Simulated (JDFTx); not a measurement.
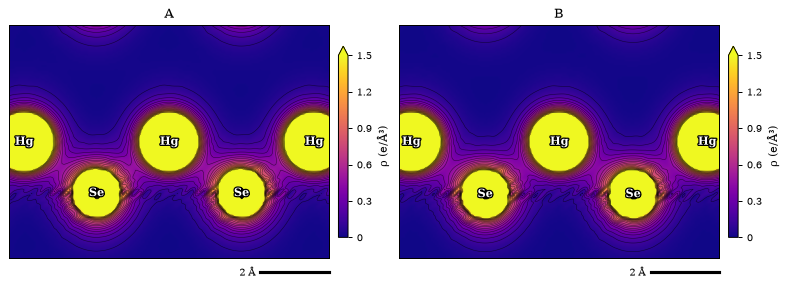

HgSe. The valence charge density (pseudo) of two cells that differ in size, on the (11̄0) plane of each (indices in the axes of the calculation cell), at one length scale and on one colour scale; one has 26.9 and the other 28.6 Å³ an atom.

Theory: Kohn-Sham DFT of a periodic cell, PBE, PseudoDojo-SR-PBE-0.5-standard in JDFTx.

Core electrons are replaced by pseudopotentials, and the valence fields are smoothed inside the atomic spheres.

The larger cell:

```
CELL_PARAMETERS angstrom
0.00000 3.05913 3.05913
3.05913 0.00000 3.05913
3.05913 3.05913 0.00000
ATOMIC_POSITIONS crystal
Hg 0.00000 0.00000 0.00000
Se 0.75000 0.75000 0.75000
```

The smaller cell: a = 4.240 Å, b = 4.240 Å, c = 4.240 Å, α = 60.00°, β = 60.00°, γ = 60.00°.

### Which is the denser cell? Describe the effect of the change.

Panel A is the smaller cell, by 6 % in volume. From the larger cell to the smaller, the shortest Hg–Se contact goes from 2.65 to 2.60 Å, and the density at its midpoint from 0.43 to 0.47 e/Å³; the pressure goes from 3.4 to 8 GPa.

Of two timed runs behind this (PBE equation of state; inputs of 2 atoms), the shorter took 92 s of wall time and the longer 2.1 min, on one thread of AMD EPYC 9R14 (Zen 4). Launch command: `jdftx -c 1 -i HgSe.in -o HgSe.out`. The hosts were shared, so the times are rough.
